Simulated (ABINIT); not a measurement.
## Run report: BAs, geometry relaxation (part 2 of 3)

BAs (2 atoms in the cell); Kohn-Sham DFT of a periodic cell, PBE, PseudoDojo NC SR PBE v0.4.1 standard, no spin polarisation (ABINIT 10.8.3); cutoff 1034.03 eV, 8×8×8 k-mesh, fermi-dirac of 0.05 eV. The structure derives from an entry of the Crystallography Open Database.

Geometry of the input (Å; fractional positions):
```
0.0000  2.3885  2.3885
2.3885  0.0000  2.3885
2.3885  2.3885  0.0000
As 0.7500  0.7500  0.7500
B  0.0000  0.0000  0.0000
```

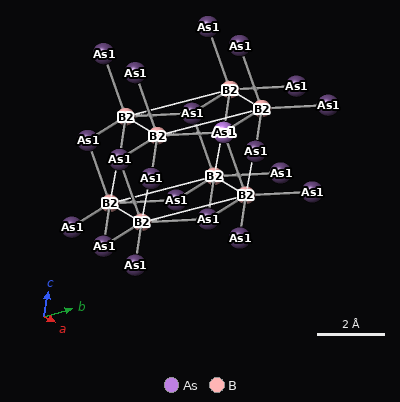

The geometry at step 2 of the log (ball-and-stick view of the cell of the calculation, seen slightly off an axis; neighbours outside the cell are drawn fainter; atoms are numbered from 1 in the order of the input).

Log, continued
```
--- !ResultsGS
iteration_state: {dtset: 1, itime: 3, icycle: 1, }
comment   : Summary of ground state results
lattice_vectors:
- [  0.0000000,   4.5425563,   4.5425563, ]
- [  4.5425563,   0.0000000,   4.5425563, ]
- [  4.5425563,   4.5425563,   0.0000000, ]
lattice_lengths: [   6.42414,    6.42414,    6.42414, ]
lattice_angles: [ 60.000,  60.000,  60.000, ] # degrees, (23, 13, 12)
lattice_volume:   1.8746964E+02
convergence: {deltae:  2.345E-12, res2:  1.007E-13, residm:  3.551E-08, diffor: null, }
etotal    :  -1.09009068E+02
entropy   :   0.00000000E+00
fermie    :   2.55176423E-01
cartesian_stress_tensor: # hartree/bohr^3
- [ -6.16875077E-06,   0.00000000E+00,   0.00000000E+00, ]
- [  0.00000000E+00,  -6.16875077E-06,   0.00000000E+00, ]
- [  0.00000000E+00,   0.00000000E+00,  -6.16875077E-06, ]
pressure_GPa:   1.8149E-01
xred      :
- [  7.5000E-01,   7.5000E-01,   7.5000E-01, As]
- [  2.8851E-29,   2.8851E-29,  -2.8851E-29,  B]
cartesian_forces: # hartree/bohr
- [ -3.70474939E-30,  -3.70474939E-30,   1.11142482E-29, ]
- [  3.70474939E-30,   3.70474939E-30,  -1.11142482E-29, ]
force_length_stats: {min:   1.22872637E-29, max:   1.22872637E-29, mean:   1.22872637E-29, }
...

 Integrated electronic density in atomic spheres:
 ------------------------------------------------
 Atom  Sphere_radius  Integrated_density
    1        2.00000         12.43809187
    2        2.00000          2.51150939

---OUTPUT-----------------------------------------------------------------------

 Cartesian coordinates (xcart) [bohr]
  6.81383443828331E+00  6.81383443828331E+00  6.81383443828331E+00
 -2.51052938427833E-44 -2.51052938427833E-44  2.62110291869113E-28
 Reduced coordinates (xred)
  7.50000000000000E-01  7.50000000000000E-01  7.50000000000000E-01
  2.88505276555211E-29  2.88505276555211E-29 -2.88505276555211E-29
 Cartesian forces (fcart) [Ha/bohr]; max,rms= 1.11142E-29 7.09405E-30 (free atoms)
 -3.70474938828016E-30 -3.70474938828016E-30  1.11142481648405E-29
  3.70474938828016E-30  3.70474938828016E-30 -1.11142481648405E-29
 Gradient of E wrt nuclear positions in reduced coordinates (gred)
 -3.36580652894298E-29 -3.36580652894298E-29  3.36580652894298E-29
  3.36580652894298E-29  3.36580652894298E-29 -3.36580652894298E-29
 Scale of Primitive Cell (acell) [bohr]
  6.42414471625674E+00  6.42414471625674E+00  6.42414471625674E+00
 Real space primitive translations (rprimd) [bohr]
  0.00000000000000E+00  4.54255629218887E+00  4.54255629218887E+00
  4.54255629218887E+00  0.00000000000000E+00  4.54255629218887E+00
  4.54255629218887E+00  4.54255629218887E+00  0.00000000000000E+00
 Unitary Cell Volume (ucvol) [Bohr^3]=  1.87469641669204E+02
 Angles (23,13,12)= [degrees]
  6.00000000000000E+01  6.00000000000000E+01  6.00000000000000E+01
 Lengths [Bohr]
  6.42414471625674E+00  6.42414471625674E+00  6.42414471625674E+00
 Stress tensor in cartesian coordinates (strten) [Ha/bohr^3]
 -6.16875077131054E-06  0.00000000000000E+00  0.00000000000000E+00
  0.00000000000000E+00 -6.16875077130707E-06  0.00000000000000E+00
  0.00000000000000E+00  0.00000000000000E+00 -6.16875077130014E-06
 Total energy (etotal) [Ha]= -1.09009068385845E+02

 Difference of energy with previous step (new-old):
           Absolute (Ha)=-5.53624E-05
           Relative     =-5.07870E-07

--- Iteration: ( 4/50) Internal Cycle: (1/1)
--------------------------------------------------------------------------------

---SELF-CONSISTENT-FIELD CONVERGENCE--------------------------------------------

--- !BeginCycle
iteration_state: {dtset: 1, itime: 4, icycle: 1, }
solver: {iscf: 7, nstep: 80, nline: 4, wfoptalg: 0, }
tolerances: {tolvrs: 1.00E-12, }
...

     iter   Etot(hartree)      deltaE(h)  residm     vres2
 ETOT  1  -109.00902180195    -1.090E+02 1.721E-06 4.564E-01
 ETOT  2  -109.00905965983    -3.786E-05 5.124E-07 7.582E-02
 ETOT  3  -109.00906909123    -9.431E-06 4.858E-07 2.206E-03
 ETOT  4  -109.00906930045    -2.092E-07 1.670E-07 7.163E-05
 ETOT  5  -109.00906930506    -4.614E-09 3.512E-08 1.465E-06
 ETOT  6  -109.00906930522    -1.529E-10 2.531E-08 3.371E-08
 ETOT  7  -109.00906930522    -3.453E-12 5.776E-09 1.570E-09
 ETOT  8  -109.00906930522     2.302E-12 4.029E-09 3.155E-11
 ETOT  9  -109.00906930522    -6.253E-13 9.418E-10 6.631E-13

 At SCF step    9       vres2   =  6.63E-13 < tolvrs=  1.00E-12 =>converged.

 Cartesian components of stress tensor (hartree/bohr^3)
  sigma(1 1)= -2.76574454E-07  sigma(3 2)=  0.00000000E+00
  sigma(2 2)= -2.76574454E-07  sigma(3 1)=  0.00000000E+00
  sigma(3 3)= -2.76574454E-07  sigma(2 1)=  0.00000000E+00

--- !ResultsGS
iteration_state: {dtset: 1, itime: 4, icycle: 1, }
comment   : Summary of ground state results
lattice_vectors:
- [  0.0000000,   4.5447733,   4.5447733, ]
- [  4.5447733,   0.0000000,   4.5447733, ]
- [  4.5447733,   4.5447733,   0.0000000, ]
lattice_lengths: [   6.42728,    6.42728,    6.42728, ]
lattice_angles: [ 60.000,  60.000,  60.000, ] # degrees, (23, 13, 12)
lattice_volume:   1.8774426E+02
convergence: {deltae: -6.253E-13, res2:  6.631E-13, residm:  9.418E-10, diffor: null, }
etotal    :  -1.09009069E+02
entropy   :   0.00000000E+00
fermie    :   2.54598349E-01
cartesian_stress_tensor: # hartree/bohr^3
- [ -2.76574454E-07,   0.00000000E+00,   0.00000000E+00, ]
- [  0.00000000E+00,  -2.76574454E-07,   0.00000000E+00, ]
- [  0.00000000E+00,   0.00000000E+00,  -2.76574454E-07, ]
pressure_GPa:   8.1371E-03
xred      :
- [  7.5000E-01,   7.5000E-01,   7.5000E-01, As]
- [  1.4590E-29,   1.4590E-29,  -1.4590E-29,  B]
cartesian_forces: # hartree/bohr
- [ -1.18494149E-28,  -1.18494149E-28,   3.55482446E-28, ]
- [  1.18494149E-28,   1.18494149E-28,  -3.55482446E-28, ]
force_length_stats: {min:   3.93000631E-28, max:   3.93000631E-28, mean:   3.93000631E-28, }
...

 Integrated electronic density in atomic spheres:
 ------------------------------------------------
 Atom  Sphere_radius  Integrated_density
    1        2.00000         12.42119436
    2        2.00000          2.49584291

---OUTPUT-----------------------------------------------------------------------

 Cartesian coordinates (xcart) [bohr]
  6.81715996676095E+00  6.81715996676095E+00  6.81715996676095E+00
 -3.85495025213898E-44 -2.73391148067913E-44  1.32616463301344E-28
 Reduced coordinates (xred)
  7.50000000000000E-01  7.50000000000000E-01  7.50000000000000E-01
  1.45899975885802E-29  1.45899975885802E-29 -1.45899975885802E-29
 Cartesian forces (fcart) [Ha/bohr]; max,rms= 3.55482E-28 2.26899E-28 (free atoms)
 -1.18494148719547E-28 -1.18494148719547E-28  3.55482446158642E-28
  1.18494148719547E-28  1.18494148719547E-28 -3.55482446158642E-28
 Gradient of E wrt nuclear positions in reduced coordinates (gred)
 -1.07705808926175E-27 -1.07705808926175E-27  1.07705808926175E-27
  1.07705808926175E-27  1.07705808926175E-27 -1.07705808926175E-27
 Scale of Primitive Cell (acell) [bohr]
  6.42728005457351E+00  6.42728005457351E+00  6.42728005457351E+00
 Real space primitive translations (rprimd) [bohr]
  0.00000000000000E+00  4.54477331117397E+00  4.54477331117397E+00
  4.54477331117397E+00  0.00000000000000E+00  4.54477331117397E+00
  4.54477331117397E+00  4.54477331117397E+00  0.00000000000000E+00
 Unitary Cell Volume (ucvol) [Bohr^3]=  1.87744262350843E+02
 Angles (23,13,12)= [degrees]
  6.00000000000000E+01  6.00000000000000E+01  6.00000000000000E+01
 Lengths [Bohr]
  6.42728005457351E+00  6.42728005457351E+00  6.42728005457351E+00
 Stress tensor in cartesian coordinates (strten) [Ha/bohr^3]
 -2.76574453918904E-07  0.00000000000000E+00  0.00000000000000E+00
  0.00000000000000E+00 -2.76574453922374E-07  0.00000000000000E+00
  0.00000000000000E+00  0.00000000000000E+00 -2.76574453915435E-07
 Total energy (etotal) [Ha]= -1.09009069305218E+02

 Difference of energy with previous step (new-old):
           Absolute (Ha)=-9.19373E-07
           Relative     =-8.43391E-09

--- Iteration: ( 5/50) Internal Cycle: (1/1)
--------------------------------------------------------------------------------

---SELF-CONSISTENT-FIELD CONVERGENCE--------------------------------------------

--- !BeginCycle
iteration_state: {dtset: 1, itime: 5, icycle: 1, }
solver: {iscf: 7, nstep: 80, nline: 4, wfoptalg: 0, }
tolerances: {tolvrs: 1.00E-12, }
...

     iter   Etot(hartree)      deltaE(h)  residm     vres2
 ETOT  1  -109.00906920208    -1.090E+02 6.143E-07 1.008E-03
 ETOT  2  -109.00906928570    -8.362E-08 6.774E-09 1.679E-04
 ETOT  3  -109.00906930659    -2.090E-08 1.074E-09 4.874E-06
 ETOT  4  -109.00906930705    -4.622E-10 3.923E-10 1.578E-07
 ETOT  5  -109.00906930707    -1.093E-11 8.836E-11 3.227E-09
 ETOT  6  -109.00906930706     1.762E-12 5.697E-11 7.454E-11
 ETOT  7  -109.00906930706    -9.948E-13 1.469E-11 3.506E-12
 ETOT  8  -109.00906930706     1.052E-12 9.154E-12 7.052E-14

 At SCF step    8       vres2   =  7.05E-14 < tolvrs=  1.00E-12 =>converged.

 Cartesian components of stress tensor (hartree/bohr^3)
  sigma(1 1)=  1.18790892E-08  sigma(3 2)=  0.00000000E+00
  sigma(2 2)=  1.18790892E-08  sigma(3 1)=  0.00000000E+00
  sigma(3 3)=  1.18790892E-08  sigma(2 1)=  0.00000000E+00

--- !ResultsGS
iteration_state: {dtset: 1, itime: 5, icycle: 1, }
comment   : Summary of ground state results
lattice_vectors:
- [  0.0000000,   4.5448775,   4.5448775, ]
- [  4.5448775,   0.0000000,   4.5448775, ]
- [  4.5448775,   4.5448775,   0.0000000, ]
lattice_lengths: [   6.42743,    6.42743,    6.42743, ]
lattice_angles: [ 60.000,  60.000,  60.000, ] # degrees, (23, 13, 12)
lattice_volume:   1.8775718E+02
convergence: {deltae:  1.052E-12, res2:  7.052E-14, residm:  9.154E-12, diffor: null, }
etotal    :  -1.09009069E+02
entropy   :   0.00000000E+00
fermie    :   2.54571198E-01
cartesian_stress_tensor: # hartree/bohr^3
- [  1.18790892E-08,   0.00000000E+00,   0.00000000E+00, ]
- [  0.00000000E+00,   1.18790892E-08,   0.00000000E+00, ]
- [  0.00000000E+00,   0.00000000E+00,   1.18790892E-08, ]
pressure_GPa:  -3.4949E-04
xred      :
- [  7.5000E-01,   7.5000E-01,   7.5000E-01, As]
- [ -4.8686E-28,  -4.8686E-28,   4.8686E-28,  B]
cartesian_forces: # hartree/bohr
- [ -0.00000000E+00,  -0.00000000E+00,  -0.00000000E+00, ]
- [ -0.00000000E+00,  -0.00000000E+00,  -0.00000000E+00, ]
force_length_stats: {min:   0.00000000E+00, max:   0.00000000E+00, mean:   0.00000000E+00, }
...

 Integrated electronic density in atomic spheres:
 ------------------------------------------------
 Atom  Sphere_radius  Integrated_density
    1        2.00000         12.42129895
    2        2.00000          2.49584543

---OUTPUT-----------------------------------------------------------------------

 Cartesian coordinates (xcart) [bohr]
  6.81731630405403E+00  6.81731630405403E+00  6.81731630405403E+00
 -7.89995910872890E-45  3.50832447758424E-43 -4.42546471688419E-27
 Reduced coordinates (xred)
  7.50000000000000E-01  7.50000000000000E-01  7.50000000000000E-01
 -4.86862922245428E-28 -4.86862922245428E-28  4.86862922245428E-28
 Cartesian forces (fcart) [Ha/bohr]; max,rms= 0.00000E+00 0.00000E+00 (free atoms)
 -0.00000000000000E+00 -0.00000000000000E+00 -0.00000000000000E+00
 -0.00000000000000E+00 -0.00000000000000E+00 -0.00000000000000E+00
 Gradient of E wrt nuclear positions in reduced coordinates (gred)
  0.00000000000000E+00  0.00000000000000E+00  0.00000000000000E+00
  0.00000000000000E+00  0.00000000000000E+00  0.00000000000000E+00
 Scale of Primitive Cell (acell) [bohr]
  6.42742745078696E+00  6.42742745078696E+00  6.42742745078696E+00
 Real space primitive translations (rprimd) [bohr]
  0.00000000000000E+00  4.54487753603602E+00  4.54487753603602E+00
  4.54487753603602E+00  0.00000000000000E+00  4.54487753603602E+00
  4.54487753603602E+00  4.54487753603602E+00  0.00000000000000E+00
 Unitary Cell Volume (ucvol) [Bohr^3]=  1.87757179211983E+02
 Angles (23,13,12)= [degrees]
  6.00000000000000E+01  6.00000000000000E+01  6.00000000000000E+01
 Lengths [Bohr]
  6.42742745078696E+00  6.42742745078696E+00  6.42742745078696E+00
 Stress tensor in cartesian coordinates (strten) [Ha/bohr^3]
  1.18790892192355E-08  0.00000000000000E+00  0.00000000000000E+00
  0.00000000000000E+00  1.18790892227050E-08  0.00000000000000E+00
  0.00000000000000E+00  0.00000000000000E+00  1.18790892192355E-08
 Total energy (etotal) [Ha]= -1.09009069307064E+02

 Difference of energy with previous step (new-old):
           Absolute (Ha)=-1.84602E-09
           Relative     =-1.69345E-11

 At Broyd/MD step   5, gradients are converged :
  max grad (force/stress) = 1.1879E-06 < tolmxf= 2.0000E-05 ha/bohr (free atoms)

================================================================================

 ----iterations are completed or convergence reached----

 Mean square residual over all n,k,spin=   45.225E-15; max=  91.542E-13
 reduced coordinates (array xred) for    2 atoms
       0.750000000000      0.750000000000      0.750000000000
      -0.000000000000     -0.000000000000      0.000000000000
 rms dE/dt=  0.0000E+00; max dE/dt=  0.0000E+00; dE/dt below (all hartree)
    1       0.000000000000      0.000000000000      0.000000000000
    2       0.000000000000      0.000000000000      0.000000000000

 cartesian coordinates (angstrom) at end:
    1      3.60756842517545     3.60756842517544     3.60756842517544
    2     -0.00000000000000     0.00000000000000    -0.00000000000000

 cartesian forces (hartree/bohr) at end:
    1     -0.00000000000000    -0.00000000000000    -0.00000000000000
    2     -0.00000000000000    -0.00000000000000    -0.00000000000000
 frms,max,avg= 0.0000000E+00 0.0000000E+00   0.000E+00  0.000E+00  0.000E+00 h/b

 cartesian forces (eV/Angstrom) at end:
    1     -0.00000000000000    -0.00000000000000    -0.00000000000000
    2     -0.00000000000000    -0.00000000000000    -0.00000000000000
 frms,max,avg= 0.0000000E+00 0.0000000E+00   0.000E+00  0.000E+00  0.000E+00 e/A
 length scales=  6.427427450787  6.427427450787  6.427427450787 bohr
              =  3.401248129381  3.401248129381  3.401248129381 angstroms
 Fermi (or HOMO) energy (hartree) =   0.25457   Average Vxc (hartree)=  -0.40795
 Eigenvalues (hartree) for nkpt=  29  k points:
 kpt#   1, nband= 13, wtk=  0.00195, kpt=  0.0000  0.0000  0.0000 (reduced coord)
  -1.08606   -1.08606   -1.08606   -1.08541   -1.08541   -0.32633    0.23264    0.23264
   0.23264    0.35267    0.35267    0.35267    0.39528
      occupation numbers for kpt#   1
   2.00000    2.00000    2.00000    2.00000    2.00000    2.00000    1.99999    1.99999
   1.99999    0.00000    0.00000    0.00000    0.00000
 prteigrs : prtvol=0 or 1, do not print more k-points.

--- !EnergyTerms
iteration_state     : {dtset: 1, itime: 5, icycle: 1, }
comment             : Components of total free energy in Hartree
kinetic             :  7.82681662040135E+01
hartree             :  3.07341970643216E+01
xc                  : -2.49952958069334E+01
Ewald energy        : -6.29847533605844E+01
psp_core            :  3.09630263565847E+00
local_psp           : -8.08161454494146E+01
non_local_psp       : -5.23115405903543E+01
internal            : -1.09009069303293E+02
'-kT*entropy'       : -3.77074985637486E-09
total_energy        : -1.09009069307064E+02
total_energy_eV     : -2.96628788922943E+03
band_energy         : -1.09009305546141E+01
...

 Cartesian components of stress tensor (hartree/bohr^3)
  sigma(1 1)=  1.18790892E-08  sigma(3 2)=  0.00000000E+00
  sigma(2 2)=  1.18790892E-08  sigma(3 1)=  0.00000000E+00
  sigma(3 3)=  1.18790892E-08  sigma(2 1)=  0.00000000E+00

-Cartesian components of stress tensor (GPa)         [Pressure= -3.4949E-04 GPa]
- sigma(1 1)=  3.49494871E-04  sigma(3 2)=  0.00000000E+00
- sigma(2 2)=  3.49494871E-04  sigma(3 1)=  0.00000000E+00
- sigma(3 3)=  3.49494871E-04  sigma(2 1)=  0.00000000E+00

== END DATASET(S) ==============================================================
================================================================================

 -outvars: echo values of variables after computation  --------
            acell      6.4274274508E+00  6.4274274508E+00  6.4274274508E+00 Bohr
           etotal     -1.0900906931E+02
            fcart     -0.0000000000E+00 -0.0000000000E+00 -0.0000000000E+00
                      -0.0000000000E+00 -0.0000000000E+00 -0.0000000000E+00
            rprim      0.0000000000E+00  7.0710678119E-01  7.0710678119E-01
                       7.0710678119E-01  0.0000000000E+00  7.0710678119E-01
                       7.0710678119E-01  7.0710678119E-01  0.0000000000E+00
           strten      1.1879089219E-08  1.1879089223E-08  1.1879089219E-08
                       0.0000000000E+00  0.0000000000E+00  0.0000000000E+00
           xangst      3.6075684252E+00  3.6075684252E+00  3.6075684252E+00
                      -4.1804783246E-45  1.8565253607E-43 -2.3418550742E-27
             xred      7.5000000000E-01  7.5000000000E-01  7.5000000000E-01
                      -4.8686292225E-28 -4.8686292225E-28  4.8686292225E-28
 Calculation completed.
```

Trajectory as extended XYZ (Å, eV, eV/Å), 5 frames, from step=0 to step=4
```
2
Lattice="0.0000 2.3885 2.3885 2.3885 0.0000 2.3885 2.3885 2.3885 0.0000" Properties=species:S:1:pos:R:3:forces:R:3 step=0 energy=-2966.28328
As    3.5827    3.5827    3.5827    0.0000   0.0000   0.0000
B     0.0000    0.0000    0.0000    0.0000   0.0000   0.0000
2
Lattice="0.0000 2.3952 2.3952 2.3952 0.0000 2.3952 2.3952 2.3952 0.0000" Properties=species:S:1:pos:R:3:forces:R:3 step=1 energy=-2966.28636
As    3.5928    3.5928    3.5928    0.0000   0.0000   0.0000
B     0.0000    0.0000    0.0000    0.0000   0.0000   0.0000
2
Lattice="0.0000 2.4038 2.4038 2.4038 0.0000 2.4038 2.4038 2.4038 0.0000" Properties=species:S:1:pos:R:3:forces:R:3 step=2 energy=-2966.28786
As    3.6057    3.6057    3.6057    0.0000   0.0000   0.0000
B     0.0000    0.0000    0.0000    0.0000   0.0000   0.0000
2
Lattice="0.0000 2.4050 2.4050 2.4050 0.0000 2.4050 2.4050 2.4050 0.0000" Properties=species:S:1:pos:R:3:forces:R:3 step=3 energy=-2966.28789
As    3.6075    3.6075    3.6075    0.0000   0.0000   0.0000
B     0.0000    0.0000    0.0000    0.0000   0.0000   0.0000
2
Lattice="0.0000 2.4050 2.4050 2.4050 0.0000 2.4050 2.4050 2.4050 0.0000" Properties=species:S:1:pos:R:3:forces:R:3 step=4 energy=-2966.28789
As    3.6076    3.6076    3.6076    0.0000   0.0000   0.0000
B     0.0000    0.0000    0.0000    0.0000   0.0000   0.0000
```

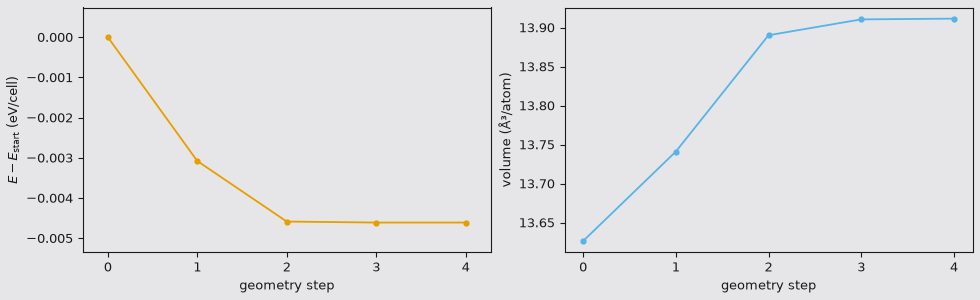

Progress of the relaxation, step by step (steps are counted from 0).

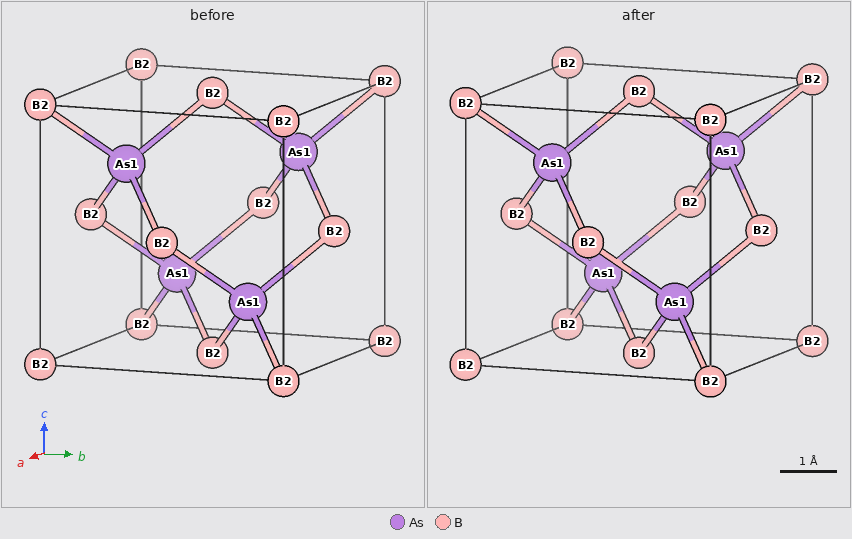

Before (left) and after (right) the relaxation, at one scale (ball-and-stick view of the cell 4 times as large as that of the calculation, set on its symmetry axes, seen slightly off an axis). Over 4 geometry steps the energy falls by 4.6 meV per cell of the calculation. All forces vanish by symmetry, so only the cell relaxes. The atoms keep their places relative to the cell (all moves are under 0.005 Å). The drawn cell changes as follows: a = b = c 4.777 → 4.810 Å (+0.7 %); the volume changes by +2.1 %. Among the contacts that change: As1–B2 2.069 → 2.083 Å. The space group stays F-43m (No. 216). (Atoms are counted from 1 in the order of the input.)

The PBE cell relaxation behind this (2 atoms in its input) took 2.3 min of wall time on one thread of Arm Neoverse V1. The command was `abinit run.abi > log 2>&1`. The host was shared, so the time is rough.
